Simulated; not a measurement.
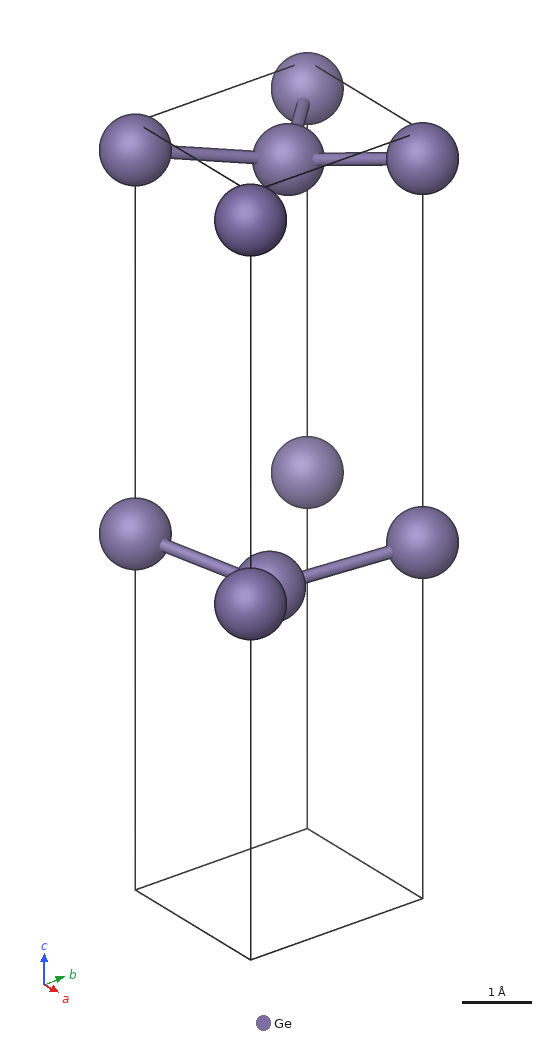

This ball-and-stick model is shown slightly off an axis. The conventional unit cell is outlined; an atom on or near a face, edge or corner is repeated at each equivalent position.

Sticks mark Ge–Ge up to 2.76 Å (cut-off distances).

The composition is Ge.

**What is Ge bonded to?**

Each Ge has three Ge at about 2.5 Å.

**What kind of network do the bonds form?**

The contacts within bonding distance build Ge layers parallel to (001).

The cell started as a structure listed in the Materials Project. The cell was then strained or its atoms displaced on purpose. An electronic-structure calculation with the program was run on it.

Cost: the PBEsol single point behind this (4 atoms in its input) needed 47 s of wall time on one thread (processor not recorded). The program was a development build.
